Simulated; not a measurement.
Al: several calculations on one system

## 1. Scan

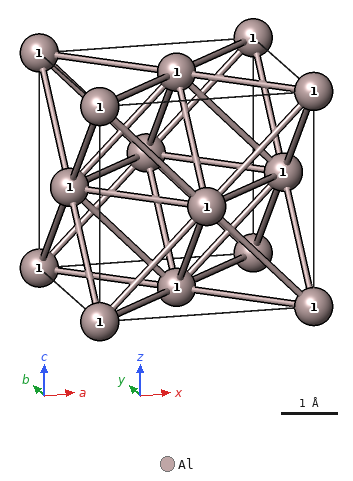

Energy scan for solid Al (Fm-3m), in which the cell is strained equally along x and y and separately along z, with the atoms kept at their fractional coordinates. x, y and z are the Cartesian axes of the input. The picture shows the reference cell. The picture is a ball-and-stick view of the conventional cell (4 times the calculation's cell), seen slightly off an axis. Lengths and directions refer to the drawn axes.

Theory: DFT PBE+D3(BJ), scalar-relativistic, plane waves, PAW. Settings: plane-wave cutoff 420 eV; k-point mesh 26 × 26 × 26; occupations gaussian; smearing width 0.15 eV; no spin polarisation. Energies (free energies at the smearing named) are counted from the relaxed crystal.

```
Al
1.0
     0.00000    1.99136    1.99136
     1.99136    0.00000    1.99136
     1.99136    1.99136    0.00000
Al
1
Direct
  0.00000 0.00000 0.00000
```

What energies does the calculation give on a grid with rows −0.080, −0.040, 0.000, 0.040, 0.080 and columns −0.080, −0.040, 0.000, 0.040, 0.080 (strain along x and y; strain along z)?

Rows: strain along x and y; columns: strain along z; values in meV/atom.

```tsv
	−0.080	−0.040	0.000	0.040	0.080
−0.080	329	226	164	131	122
−0.040	140	71	36	26	34
0.000	51	12	0	10	35
0.040	31	18	27	53	92
0.080	62	69	96	136	186
```

In pairs of (strain along x and y; strain along z): the lowest computed point lies at (0.000, 0.000) (0 meV/atom), the highest at (−0.080, −0.080) (329 meV/atom). The valley is tilted: raising the in-plane strain is made harder by raising the strain along z. Over the ranges scanned the energy rises more along the first axis, the in-plane strain. The pressure runs from −11.6 GPa at (0.080, 0.080) to 37.6 GPa at (−0.080, −0.080).

As a map, interpolated between the computed points (dots):

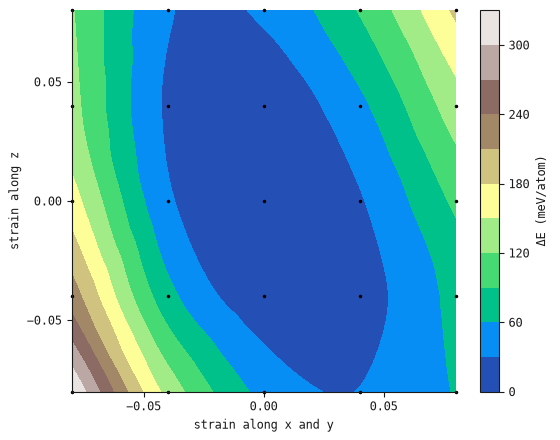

## 2. Scan

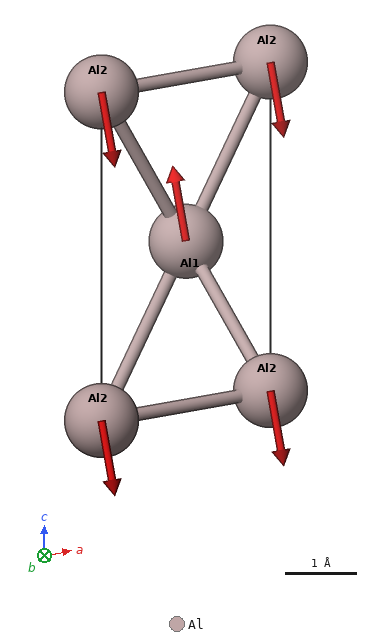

A scan of solid Al (Fm-3m): a normal mode of wave vector (0, 0, 1/2) of the primitive cell, folded into a doubled cell, is frozen in with the cell fixed, the amplitude being the largest displacement of an atom. The picture shows the reference cell. The red arrows give the direction of positive displacement. A ball-and-stick model of the cell of the calculation, seen along the b axis.

All numbers below come from DFT PBE+D3(BJ), scalar-relativistic, plane waves, PAW. Settings: plane-wave cutoff 420 eV; k-point mesh 24 × 24 × 24; occupations gaussian; smearing width 0.15 eV; no spin polarisation. Energies (free energies at the smearing named) are counted from the relaxed crystal.

```xyz
2
Lattice="0.0000 -1.9914 -1.9914 -1.9914 0.0000 -1.9914 1.9914 1.9914 -3.9827" Properties=species:S:1:pos:R:3 pbc="T T T"
Al    0.0000    0.0000   -3.9827
Al    0.0000    0.0000    0.0000
```

Question: What energies does the calculation give (the amplitude: −0.120, −0.090, −0.060, −0.030, 0.000, 0.015, 0.030, 0.045, 0.060, 0.075, 0.090, 0.105, 0.120 Å)?

Answer:
```
largest displacement (Å)  E − E(ref) (meV/cell)
                  −0.120                  176.9
                  −0.090                   98.2
                  −0.060                   43.2
                  −0.030                   10.7
                   0.000                    0.0
                   0.015                    2.7
                   0.030                   10.7
                   0.045                   24.2
                   0.060                   43.2
                   0.075                   67.8
                   0.090                   98.2
                   0.105                  134.5
                   0.120                  176.9
```

Points that are alike by symmetry were computed once.

The harmonic wavenumber of the mode is 347 cm⁻¹, a stable vibration. The lowest computed point lies at the amplitude 0.00 Å (0.0 meV/cell). The end points stand at 176.9 meV/cell (−0.12 Å) and 176.9 meV/cell (0.12 Å). The well is symmetric. At the highest point the shortest interatomic distance is 2.62 Å, against 2.82 Å in the reference. The distortion takes the space group from Fm-3m to R-3m.

## 3. One mode

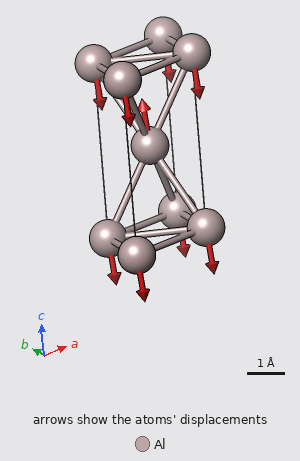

One vibrational mode of solid Al at the zone centre of a doubled cell. The red arrows are the displacements of the atoms (eigenvector over the root of the mass), of arbitrary overall length and sign. Style: ball-and-stick. Shown: the cell of the calculation, slightly off an axis.

Theory: DFT PBE+D3(BJ), scalar-relativistic, plane waves, PAW. (plane-wave cutoff 420 eV; k-point mesh 24 × 24 × 24; occupations gaussian; smearing width 0.15 eV; no spin polarisation)

**Give the character and frequency of this mode.**

This is a non-degenerate mode at 43.0 meV, the highest level (the three translations aside). All motion is along [1 1 −3] of the drawn cell; atoms of one kind move against one another, with no net shift of their sublattice. It changes sign from one half of the doubled cell to the other: it belongs to the zone boundary, q = (0, 0, 1/2) in the reciprocal vectors of the undoubled cell.

Wall time of the runs, where recorded: PBE+D3(BJ) single point (34 runs), 1.4 to 22 s each on 1 to 2 threads; PBE+D3(BJ) phonon run, 80 s on 2 threads. They ran on AMD EPYC 9R45 (Zen 5) or Intel Xeon at 2.7 GHz. Launch command of the longest: `dft run input.yaml --threads 2 --pin off --max-ram 5120MiB --backend cpu --events-out ev --progress --plain --runs-dir out`. Each time covers all that its run computed. The hosts were shared, so the times are rough. The program was a development build.
